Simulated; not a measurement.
A point defect in CdTe. A set of calculations on one system.

Supercell: a = 11.05 Å, b = 11.05 Å, c = 15.84 Å, α = 109.27°, β = 109.27°, γ = 93.10°.

Computed with an electronic-structure code, DFT PBE, scalar-relativistic, plane waves, PAW.

Core electrons are frozen (PAW), so the maps are meaningful between the atoms, not at the nuclei.

Part 1: The defect

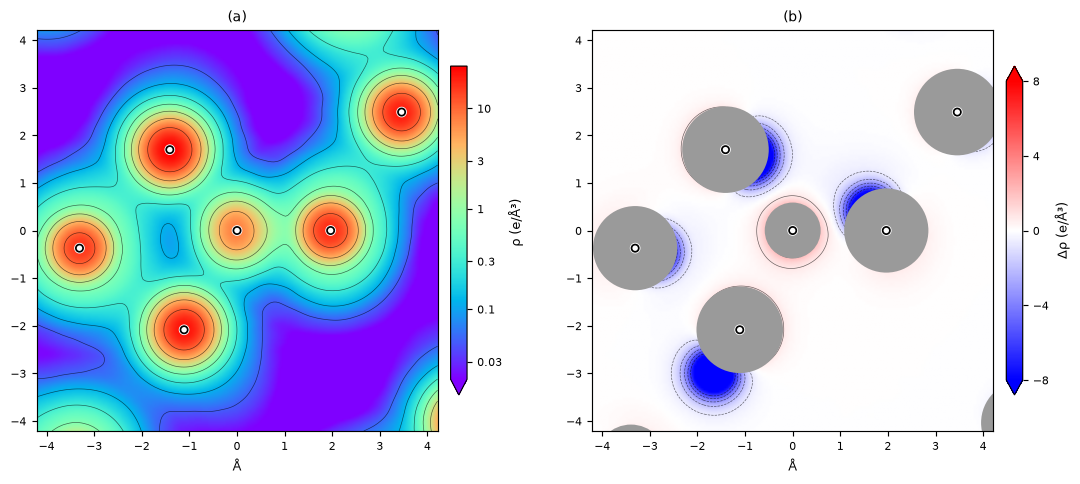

A point defect in CdTe, in a 48-site supercell (relaxed): (a) valence pseudo-density and (b) its difference from the perfect crystal, on a plane through the defect site (centre) and two of its neighbours; periodic copies of the defect may show near the edges. Circles mark nuclei; grey discs cover the cores in (b).

Host space group P6_3mc; k mesh 1×1×1 (Γ alone, too coarse to place levels well against the band edges), Gaussian smearing of 0.05 eV; spin-polarised. The host cell comes from a database of computed structures, not from a measurement. The defect started at one place with small seeded moments; other sites and spin states weren't tried.

Which defect is it: interstitial H, interstitial Li or interstitial O?

Interstitial O: the cell holds an extra atom off the host sites. Counted by group (filled d shells left out), the cell holds 6 valence electrons more than the perfect one, and no moment.

Part 2: States near the Fermi level

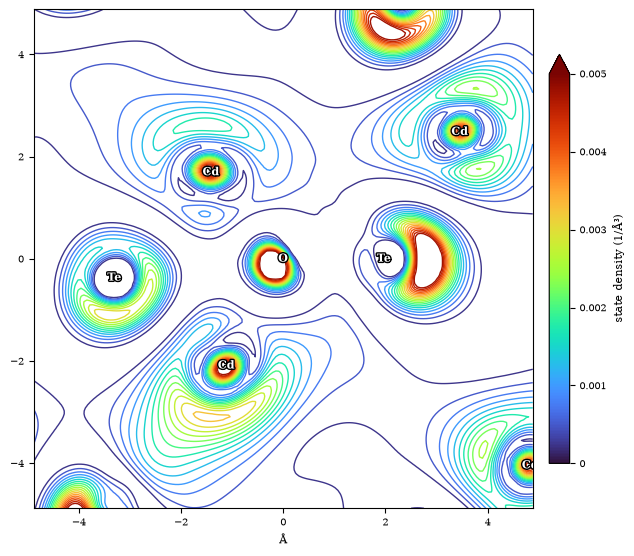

Interstitial O in CdTe (48-site supercell, relaxed). Density of the Kohn–Sham states between +0.33 and +0.39 eV from the Fermi level (set midway between the highest filled and lowest empty level), scaled to one electron: a map on a plane through the defect site (centre) and two of its neighbours; periodic copies of the defect may show near the edges.

Is this a localised defect state, and where does it sit?

The summed density of these states is spread over much of the cell: under 10 % lies on the four atoms within 2.4 Å of the site, out of 49. Shares are sums over atomic cells sized by the Bader volumes. Projected on a minimal set of atomic orbitals, a measure other than the cells, its character is Cd 5s (70 %) and Te 5s (25 %). The window holds 2 spin-orbitals, empty. The perfect supercell's gap on this k mesh is 0.7 eV (semilocal functionals narrow gaps, and a coarse mesh can miss the band edges).

Part 3: Changing the charge

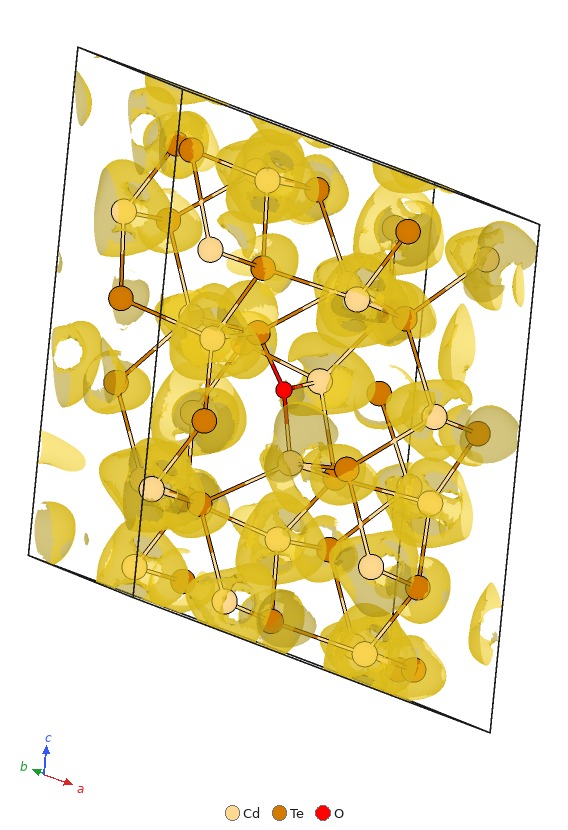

Interstitial O in CdTe (48-site supercell, charge −1 at the neutral defect's positions). Change of density from the neutral defect, for each electron added, positive where density is gained: yellow surfaces at +0.0015, none at −0.0015 1/Å³, in the supercell (defect at the centre) seen slightly off an axis (the regions close to the nuclei are left out). Cores are masked to 0.9 Å (Cd), 0.9 Å (Te) and 0.6 Å (O).

Host space group P6_3mc; k mesh 1×1×1 (Γ alone, too coarse to place levels well against the band edges), Gaussian smearing of 0.05 eV; spin-polarised; the charge is compensated by a uniform background, with no correction for the cell's size. The O atom has relaxed 0.6 Å away from where it was put; distances are from its end position. The host cell comes from a database of computed structures, not from a measurement. The defect started at one place with small seeded moments; other sites and spin states weren't tried.

Where does the charge come from or go?

The map is the change of the whole density, so it holds the host's screening as well as the carrier: under 10 % of it stands above the even share that like atoms far from the site hold, and under 10 % lies on the four atoms within 2.4 Å of the site, out of 49.
Shares are sums over atomic cells sized by the Bader volumes.
Neither charge state keeps a moment in this calculation; in the one with an odd electron count both spins share partly filled bands, which isn't shown to be the ground state.
The charged cell has no gap at its Fermi level and the moment changes by less than the charge: the charge is exchanged largely with partly filled bands or levels, so in this small cell it isn't a clean charge state of the defect, whatever the isolated defect does.

Time and hardware: 5 timed runs behind this (inputs of 48 to 49 atoms) took 11 s to 3.3 min of wall time each (median 83 s), on 8 threads of Arm Neoverse V2. Launch command: `dft run input.yaml --threads 8 --pin off --max-ram 16384MiB --backend cpu --events-out ev --progress --plain --runs-dir out`. The machines were shared, so the times are rough. The program was a development build.
